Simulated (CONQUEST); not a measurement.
**Run report: SnO, converge calculation (part 2 of 2)**

SnO (P1, 4 atoms in the cell); Kohn-Sham DFT of a periodic cell, PBE, PseudoDojo NC PBE (CONQUEST 1.3); 1×1×1 k-mesh. The structure derives from a Materials Project entry. The run did not end well. It belongs to a series of runs on one base structure; here: l_range = 8. The settings are looser than a standard set-up, so the numbers are not reference values.

Geometry of the input (Å; fractional positions):
```
3.8137  0.0000  0.0000
0.0000  3.8137  0.0000
0.0000  0.0000  4.8869
Sn 0.9957  0.5092  0.2302
Sn 0.5008  0.0032  0.7751
O  0.0034  0.0068  0.0019
O  0.4956  0.4936  0.0016
```

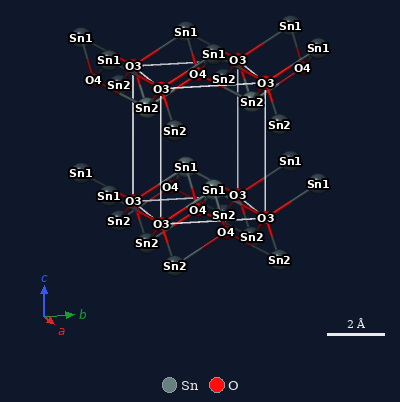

**Figure 1.** The structure as given in the input (ball-and-stick view of the cell of the calculation, seen slightly off an axis; neighbours outside the cell are drawn fainter; atoms are numbered from 1 in the order of the input). An atom can appear more than once, as a periodic image.

The program's output, continued
```
    lateDM: reset since failed to reduce residual after  14 iterations with energy and residual:       -27.424704 Ha     0.168900E-01

    earlyDM: starting
    earlyDM: iteration:   1 Energy:       -27.424704 Ha Residual:     0.291346E+01
    earlyDM: dE        -0.000754 Ha linearity:         0.010274
    earlyDM: iteration:   2 Energy:       -27.425456 Ha Residual:     0.291944E+01
    earlyDM: transition to lateDM after   2 iterations
    lateDM:  iteration:   1 Energy:       -27.425456 Ha Residual:     0.168902E-01
    lateDM: R2 is     0.129996E+00
    lateDM: Residual before electron gradient correction:     0.290967E+01
    lateDM: New residual:     0.168853E-01
    lateDM:  iteration:   2 Energy:       -27.424251 Ha Residual:     0.168853E-01
    lateDM: R2 is     0.129921E+00
    lateDM: Residual before electron gradient correction:     0.283681E+01
    lateDM: New residual:     0.159037E-01
    lateDM:  iteration:   3 Energy:       -27.422343 Ha Residual:     0.159037E-01
    lateDM: R2 is     0.125904E+00
    lateDM: Residual before electron gradient correction:     0.293111E+01
    lateDM: New residual:     0.156877E-01
    lateDM:  iteration:   4 Energy:       -27.436267 Ha Residual:     0.156877E-01
    lateDM: R2 is     0.125909E+00
    lateDM: Residual before electron gradient correction:     0.284002E+01
    lateDM: New residual:     0.155091E-01
    lateDM:  iteration:   5 Energy:       -27.427404 Ha Residual:     0.155091E-01
    lateDM: R2 is     0.123809E+00
    lateDM: Residual before electron gradient correction:     0.281096E+01
    lateDM: New residual:     0.141083E-01
    lateDM:  iteration:   6 Energy:       -27.448808 Ha Residual:     0.141083E-01
    lateDM: R2 is     0.117914E+00
    lateDM: Residual before electron gradient correction:     0.282222E+01
    lateDM: New residual:     0.136653E-01
    lateDM:  iteration:   7 Energy:       -27.462353 Ha Residual:     0.136653E-01
    lateDM: R2 is     0.118075E+00
    lateDM: Residual before electron gradient correction:     0.281748E+01
    lateDM: New residual:     0.126977E-01
    lateDM:  iteration:   8 Energy:       -27.462187 Ha Residual:     0.126977E-01
    lateDM: R2 is     0.112620E+00
    lateDM: Residual before electron gradient correction:     0.280895E+01
    lateDM: New residual:     0.117566E-01
    lateDM:  iteration:   9 Energy:       -27.474291 Ha Residual:     0.117566E-01
    lateDM: R2 is     0.109405E+00
    lateDM: Residual before electron gradient correction:     0.283381E+01
    lateDM: New residual:     0.115712E-01
    lateDM:  iteration:  10 Energy:       -27.468318 Ha Residual:     0.115712E-01
    lateDM: R2 is     0.107132E+00
    lateDM: Residual before electron gradient correction:     0.289868E+01
    lateDM: New residual:     0.109332E-01
    lateDM:  iteration:  11 Energy:       -27.464562 Ha Residual:     0.109332E-01
    lateDM: R2 is     0.104772E+00
    lateDM: Residual before electron gradient correction:     0.289938E+01
    lateDM: New residual:     0.109330E-01
    lateDM:  iteration:  12 Energy:       -27.464937 Ha Residual:     0.109330E-01
    lateDM: R2 is     0.104571E+00
    lateDM: Residual before electron gradient correction:     0.289988E+01
    lateDM: New residual:     0.109216E-01
    lateDM:  iteration:  13 Energy:       -27.463767 Ha Residual:     0.109216E-01
    lateDM: R2 is     0.104511E+00
    lateDM: Residual before electron gradient correction:     0.291731E+01
    lateDM: New residual:     0.108895E-01
    lateDM:  iteration:  14 Energy:       -27.462399 Ha Residual:     0.108895E-01
    lateDM: R2 is     0.104401E+00
    lateDM: Residual before electron gradient correction:     0.290104E+01
    lateDM: New residual:     0.108545E-01
    lateDM:  iteration:  15 Energy:       -27.455192 Ha Residual:     0.108545E-01
    lateDM: R2 is     0.104349E+00
    lateDM: Residual before electron gradient correction:     0.290808E+01
    lateDM: New residual:     0.108445E-01

    lateDM: reset since failed to reduce residual after  15 iterations with energy and residual:       -27.457489 Ha     0.108445E-01

    earlyDM: starting
    earlyDM: iteration:   1 Energy:       -27.457489 Ha Residual:     0.290808E+01
    earlyDM: dE        -0.000484 Ha linearity:         0.010276
    earlyDM: iteration:   2 Energy:       -27.457972 Ha Residual:     0.290942E+01
    earlyDM: transition to lateDM after   2 iterations
    lateDM:  iteration:   1 Energy:       -27.457972 Ha Residual:     0.108466E-01
    lateDM: R2 is     0.104168E+00
    lateDM: Residual before electron gradient correction:     0.290518E+01
    lateDM: New residual:     0.108403E-01
    lateDM:  iteration:   2 Energy:       -27.456373 Ha Residual:     0.108403E-01
    lateDM: R2 is     0.104088E+00
    lateDM: Residual before electron gradient correction:     0.293306E+01
    lateDM: New residual:     0.104204E-01
    lateDM:  iteration:   3 Energy:       -27.462640 Ha Residual:     0.104204E-01
    lateDM: R2 is     0.101629E+00
    lateDM: Residual before electron gradient correction:     0.298235E+01
    lateDM: New residual:     0.102894E-01
    lateDM:  iteration:   4 Energy:       -27.472855 Ha Residual:     0.102894E-01
    lateDM: R2 is     0.101871E+00
    lateDM: Residual before electron gradient correction:     0.294689E+01
    lateDM: New residual:     0.101260E-01
    lateDM:  iteration:   5 Energy:       -27.465963 Ha Residual:     0.101260E-01
    lateDM: R2 is     0.100374E+00
    lateDM: Residual before electron gradient correction:     0.300995E+01
    lateDM: New residual:     0.989875E-02
    lateDM:  iteration:   6 Energy:       -27.474116 Ha Residual:     0.989875E-02
    lateDM: R2 is     0.999327E-01
    lateDM: Residual before electron gradient correction:     0.298242E+01
    lateDM: New residual:     0.985726E-02
    lateDM:  iteration:   7 Energy:       -27.470422 Ha Residual:     0.985726E-02
    lateDM: R2 is     0.990529E-01
    lateDM: Residual before electron gradient correction:     0.302989E+01
    lateDM: New residual:     0.931343E-02
    lateDM:  iteration:   8 Energy:       -27.479270 Ha Residual:     0.931343E-02
    lateDM: R2 is     0.967828E-01
    lateDM: Residual before electron gradient correction:     0.302066E+01
    lateDM: New residual:     0.931206E-02
    lateDM:  iteration:   9 Energy:       -27.478416 Ha Residual:     0.931206E-02
    lateDM: R2 is     0.964880E-01
    lateDM: Residual before electron gradient correction:     0.297425E+01
    lateDM: New residual:     0.918988E-02
    lateDM:  iteration:  10 Energy:       -27.474809 Ha Residual:     0.918988E-02
    lateDM: R2 is     0.960962E-01
    lateDM: Residual before electron gradient correction:     0.297455E+01
    lateDM: New residual:     0.918850E-02
    lateDM:  iteration:  11 Energy:       -27.474701 Ha Residual:     0.918850E-02
    lateDM: R2 is     0.958558E-01
    lateDM: Residual before electron gradient correction:     0.299896E+01
    lateDM: New residual:     0.914997E-02
    lateDM:  iteration:  12 Energy:       -27.477758 Ha Residual:     0.914997E-02
    lateDM: R2 is     0.960318E-01
    lateDM: Residual before electron gradient correction:     0.298132E+01
    lateDM: New residual:     0.914120E-02

    lateDM: reset since failed to reduce residual after  12 iterations with energy and residual:       -27.476342 Ha     0.914120E-02

    earlyDM: starting
    earlyDM: iteration:   1 Energy:       -27.476342 Ha Residual:     0.298132E+01
    earlyDM: dE        -0.000407 Ha linearity:         0.010240
    earlyDM: iteration:   2 Energy:       -27.476748 Ha Residual:     0.298497E+01
    earlyDM: transition to lateDM after   2 iterations
    lateDM:  iteration:   1 Energy:       -27.476748 Ha Residual:     0.913817E-02
    lateDM: R2 is     0.955946E-01
    lateDM: Residual before electron gradient correction:     0.298645E+01
    lateDM: New residual:     0.913805E-02
    lateDM:  iteration:   2 Energy:       -27.476912 Ha Residual:     0.913805E-02
    lateDM: R2 is     0.955951E-01
    lateDM: Residual before electron gradient correction:     0.298024E+01
    lateDM: New residual:     0.882384E-02
    lateDM:  iteration:   3 Energy:       -27.475342 Ha Residual:     0.882384E-02
    lateDM: R2 is     0.937676E-01
    lateDM: Residual before electron gradient correction:     0.305342E+01
    lateDM: New residual:     0.872941E-02
    lateDM:  iteration:   4 Energy:       -27.484253 Ha Residual:     0.872941E-02
    lateDM: R2 is     0.937471E-01
    lateDM: Residual before electron gradient correction:     0.299380E+01
    lateDM: New residual:     0.865593E-02
    lateDM:  iteration:   5 Energy:       -27.478126 Ha Residual:     0.865593E-02
    lateDM: R2 is     0.927941E-01
    lateDM: Residual before electron gradient correction:     0.298754E+01
    lateDM: New residual:     0.843753E-02
    lateDM:  iteration:   6 Energy:       -27.481211 Ha Residual:     0.843753E-02
    lateDM: R2 is     0.919019E-01
    lateDM: Residual before electron gradient correction:     0.298996E+01
    lateDM: New residual:     0.843730E-02
    lateDM:  iteration:   7 Energy:       -27.481725 Ha Residual:     0.843730E-02
    lateDM: R2 is     0.918618E-01
    lateDM: Residual before electron gradient correction:     0.299753E+01
    lateDM: New residual:     0.842801E-02
    lateDM:  iteration:   8 Energy:       -27.482345 Ha Residual:     0.842801E-02
    lateDM: R2 is     0.918006E-01
    lateDM: Residual before electron gradient correction:     0.304061E+01
    lateDM: New residual:     0.841444E-02
    lateDM:  iteration:   9 Energy:       -27.486908 Ha Residual:     0.841444E-02
    lateDM: R2 is     0.918521E-01
    lateDM: Residual before electron gradient correction:     0.303950E+01
    lateDM: New residual:     0.838043E-02

    lateDM: reset since failed to reduce residual after   9 iterations with energy and residual:       -27.486111 Ha     0.838043E-02

    earlyDM: starting
    earlyDM: iteration:   1 Energy:       -27.486111 Ha Residual:     0.303950E+01
    earlyDM: dE        -0.000373 Ha linearity:         0.010226
    earlyDM: iteration:   2 Energy:       -27.486484 Ha Residual:     0.304201E+01
    earlyDM: transition to lateDM after   2 iterations
    lateDM:  iteration:   1 Energy:       -27.486484 Ha Residual:     0.838049E-02
    lateDM: R2 is     0.915487E-01
    lateDM: Residual before electron gradient correction:     0.303762E+01
    lateDM: New residual:     0.838004E-02
    lateDM:  iteration:   2 Energy:       -27.485830 Ha Residual:     0.838004E-02
    lateDM: R2 is     0.915400E-01
    lateDM: Residual before electron gradient correction:     0.300650E+01
    lateDM: New residual:     0.826386E-02
    lateDM:  iteration:   3 Energy:       -27.480921 Ha Residual:     0.826386E-02
    lateDM: R2 is     0.908729E-01
    lateDM: Residual before electron gradient correction:     0.302035E+01
    lateDM: New residual:     0.825707E-02
    lateDM:  iteration:   4 Energy:       -27.483309 Ha Residual:     0.825707E-02
    lateDM: R2 is     0.909668E-01
    lateDM: Residual before electron gradient correction:     0.296930E+01
    lateDM: New residual:     0.811162E-02
    lateDM:  iteration:   5 Energy:       -27.475491 Ha Residual:     0.811162E-02
    lateDM: R2 is     0.896315E-01
    lateDM: Residual before electron gradient correction:     0.301119E+01
    lateDM: New residual:     0.787420E-02
    lateDM:  iteration:   6 Energy:       -27.482121 Ha Residual:     0.787420E-02
    lateDM: R2 is     0.889440E-01
    lateDM: Residual before electron gradient correction:     0.300854E+01
    lateDM: New residual:     0.787355E-02
    lateDM:  iteration:   7 Energy:       -27.481808 Ha Residual:     0.787355E-02
    lateDM: R2 is     0.887306E-01
    lateDM: Residual before electron gradient correction:     0.298134E+01
    lateDM: New residual:     0.758352E-02
    lateDM:  iteration:   8 Energy:       -27.474893 Ha Residual:     0.758352E-02
    lateDM: R2 is     0.872854E-01
    lateDM: Residual before electron gradient correction:     0.297251E+01
    lateDM: New residual:     0.755714E-02
    lateDM:  iteration:   9 Energy:       -27.472643 Ha Residual:     0.755714E-02
    lateDM: R2 is     0.870999E-01
    lateDM: Residual before electron gradient correction:     0.297243E+01
    lateDM: New residual:     0.755871E-02
    lateDM:  iteration:  10 Energy:       -27.472719 Ha Residual:     0.755871E-02
    lateDM: R2 is     0.869394E-01
    lateDM: Residual before electron gradient correction:     0.296455E+01
    lateDM: New residual:     0.755240E-02

    lateDM: reset since failed to reduce residual after  10 iterations with energy and residual:       -27.471294 Ha     0.755240E-02

    earlyDM: starting
    earlyDM: iteration:   1 Energy:       -27.471294 Ha Residual:     0.296455E+01
    earlyDM: dE        -0.000336 Ha linearity:         0.010209
    earlyDM: iteration:   2 Energy:       -27.471630 Ha Residual:     0.296694E+01
    earlyDM: transition to lateDM after   2 iterations
    lateDM:  iteration:   1 Energy:       -27.471630 Ha Residual:     0.755359E-02
    lateDM: R2 is     0.869301E-01
    lateDM: Residual before electron gradient correction:     0.296038E+01
    lateDM: New residual:     0.755022E-02
    lateDM:  iteration:   2 Energy:       -27.470706 Ha Residual:     0.755022E-02
    lateDM: R2 is     0.868682E-01
    lateDM: Residual before electron gradient correction:     0.296573E+01
    lateDM: New residual:     0.732930E-02
    lateDM:  iteration:   3 Energy:       -27.472412 Ha Residual:     0.732930E-02
    lateDM: R2 is     0.853825E-01
    lateDM: Residual before electron gradient correction:     0.310099E+01
    lateDM: New residual:     0.721687E-02
    lateDM:  iteration:   4 Energy:       -27.485831 Ha Residual:     0.721687E-02
    lateDM: R2 is     0.856209E-01
    lateDM: Residual before electron gradient correction:     0.305737E+01
    lateDM: New residual:     0.705893E-02
    lateDM:  iteration:   5 Energy:       -27.484149 Ha Residual:     0.705893E-02
    lateDM: R2 is     0.837168E-01
    lateDM: Residual before electron gradient correction:     0.317257E+01
    lateDM: New residual:     0.688033E-02
    lateDM:  iteration:   6 Energy:       -27.497703 Ha Residual:     0.688033E-02
    lateDM: R2 is     0.835144E-01
    lateDM: Residual before electron gradient correction:     0.311581E+01
    lateDM: New residual:     0.680234E-02
    lateDM:  iteration:   7 Energy:       -27.493682 Ha Residual:     0.680234E-02
    lateDM: R2 is     0.821641E-01
    lateDM: Residual before electron gradient correction:     0.314455E+01
    lateDM: New residual:     0.656211E-02
    lateDM:  iteration:   8 Energy:       -27.500944 Ha Residual:     0.656211E-02
    lateDM: R2 is     0.812221E-01
    lateDM: Residual before electron gradient correction:     0.313029E+01
    lateDM: New residual:     0.656045E-02
    lateDM:  iteration:   9 Energy:       -27.499404 Ha Residual:     0.656045E-02
    lateDM: R2 is     0.809565E-01
    lateDM: Residual before electron gradient correction:     0.305370E+01
    lateDM: New residual:     0.636583E-02
    lateDM:  iteration:  10 Energy:       -27.495781 Ha Residual:     0.636583E-02
    lateDM: R2 is     0.797466E-01
    lateDM: Residual before electron gradient correction:     0.304587E+01
    lateDM: New residual:     0.635682E-02
    lateDM:  iteration:  11 Energy:       -27.496914 Ha Residual:     0.635682E-02
    lateDM: R2 is     0.797999E-01
    lateDM: Residual before electron gradient correction:     0.301142E+01
    lateDM: New residual:     0.612201E-02
    lateDM:  iteration:  12 Energy:       -27.489874 Ha Residual:     0.612201E-02
    lateDM: R2 is     0.779120E-01
    lateDM: Residual before electron gradient correction:     0.304408E+01
    lateDM: New residual:     0.595433E-02
    lateDM:  iteration:  13 Energy:       -27.493875 Ha Residual:     0.595433E-02
    lateDM: R2 is     0.776807E-01
    lateDM: Residual before electron gradient correction:     0.304269E+01
    lateDM: New residual:     0.589954E-02
    lateDM:  iteration:  14 Energy:       -27.490766 Ha Residual:     0.589954E-02
    lateDM: R2 is     0.765301E-01
    lateDM: Residual before electron gradient correction:     0.311275E+01
    lateDM: New residual:     0.571234E-02
    lateDM:  iteration:  15 Energy:       -27.491465 Ha Residual:     0.571234E-02
    lateDM: R2 is     0.756621E-01
    lateDM: Residual before electron gradient correction:     0.308386E+01
    lateDM: New residual:     0.569592E-02
    lateDM:  iteration:  16 Energy:       -27.488743 Ha Residual:     0.569592E-02
    lateDM: R2 is     0.752455E-01
    lateDM: Residual before electron gradient correction:     0.311229E+01
    lateDM: New residual:     0.547052E-02
    lateDM:  iteration:  17 Energy:       -27.487484 Ha Residual:     0.547052E-02
    lateDM: R2 is     0.739024E-01
    lateDM: Residual before electron gradient correction:     0.313224E+01
    lateDM: New residual:     0.546087E-02

    lateDM: reset since failed to reduce residual after  17 iterations with energy and residual:       -27.488775 Ha     0.546087E-02

    earlyDM: starting
    earlyDM: iteration:   1 Energy:       -27.488775 Ha Residual:     0.313224E+01
    earlyDM: dE        -0.000242 Ha linearity:         0.010198
    earlyDM: iteration:   2 Energy:       -27.489017 Ha Residual:     0.313656E+01
    earlyDM: transition to lateDM after   2 iterations
    lateDM:  iteration:   1 Energy:       -27.489017 Ha Residual:     0.546478E-02
    lateDM: R2 is     0.739577E-01
    lateDM: Residual before electron gradient correction:     0.310188E+01
    lateDM: New residual:     0.544949E-02
    lateDM:  iteration:   2 Energy:       -27.487042 Ha Residual:     0.544949E-02
    lateDM: R2 is     0.736802E-01
    lateDM: Residual before electron gradient correction:     0.312391E+01
    lateDM: New residual:     0.526882E-02
    lateDM:  iteration:   3 Energy:       -27.489838 Ha Residual:     0.526882E-02
    lateDM: R2 is     0.725931E-01
    lateDM: Residual before electron gradient correction:     0.314006E+01
    lateDM: New residual:     0.526459E-02
    lateDM:  iteration:   4 Energy:       -27.490881 Ha Residual:     0.526459E-02
    lateDM: R2 is     0.726207E-01
    lateDM: Residual before electron gradient correction:     0.305743E+01
    lateDM: New residual:     0.516910E-02
    lateDM:  iteration:   5 Energy:       -27.488862 Ha Residual:     0.516910E-02
    lateDM: R2 is     0.715515E-01
```

File coords.dat
```
    7.2068394886     0.0000000000     0.0000000000
    0.0000000000     7.2068394886     0.0000000000
    0.0000000000     0.0000000000     9.2349277318
4
  0.9956720000   0.5091850000   0.2302340000 1 T T T
  0.5007510000   0.0031930000   0.7750980000 1 T T T
  0.0034470000   0.0068460000   0.0019050000 2 T T T
  0.4956290000   0.4935640000   0.0016140000 2 T T T
```

Hardware: the CONQUEST run behind this was stopped at its time limit on one thread of Intel Xeon Platinum 8259CL (Skylake/Cascade Lake). The command was `OMP_NUM_THREADS=1 Conquest`.
